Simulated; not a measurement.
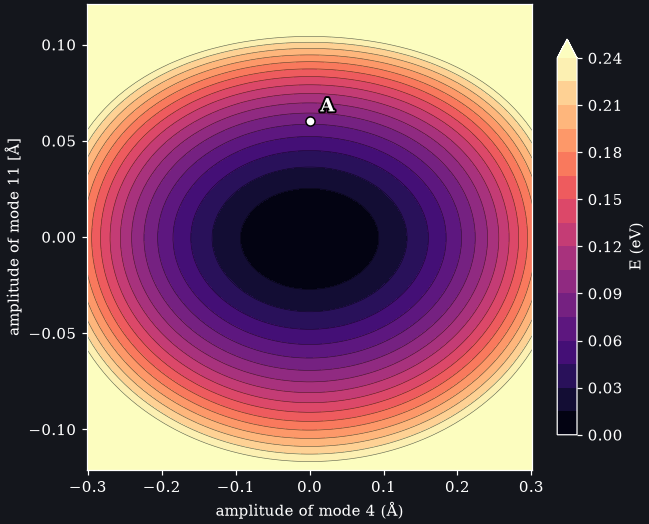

GaP (R-3m, No. 166; 4 atoms in the cell). The energy is mapped over two normal modes frozen in (zone-centre modes of the 4-atom cell of this scan). First axis: amplitude of mode 4 (69 cm⁻¹), largest displacement. Second axis: amplitude of mode 11 (365 cm⁻¹), largest displacement. Nothing is relaxed (the cell and all other modes fixed). The scan uses a 5 × 5 grid; 15 points were computed and 10 follow by symmetry. Points are written as (first, second). Energies: eV per cell, counted from the lowest grid point. The band gap closes in part of the range. All numbers below come from DFT PBEsol, scalar-relativistic, plane waves, PAW. Settings: cutoff 420 eV, k-mesh 9×9×9, gaussian smearing 0.05 eV, no spin polarisation.

In the figure: filled contours, one colour for all values above the top of the scale, the point A. Between grid points the surface is interpolated.

Is A at rest? If not, where is it pushed?

Answer. A, at (0.00 Å, 0.060 Å), is not a stationary point. The computed force is nearly zero along the first coordinate and 2.7 eV for each Å towards smaller values of the second coordinate.

PAW datasets: the set soft_1.

Run time: the run behind this (4 atoms in its input) took 17 min on one thread of Arm Neoverse N1. Command: `dft run input.yaml --threads 1 --pin off --max-ram 2048MiB --backend cpu --events-out ev --progress --plain --runs-dir out`. The host was shared, and the program was a development build.
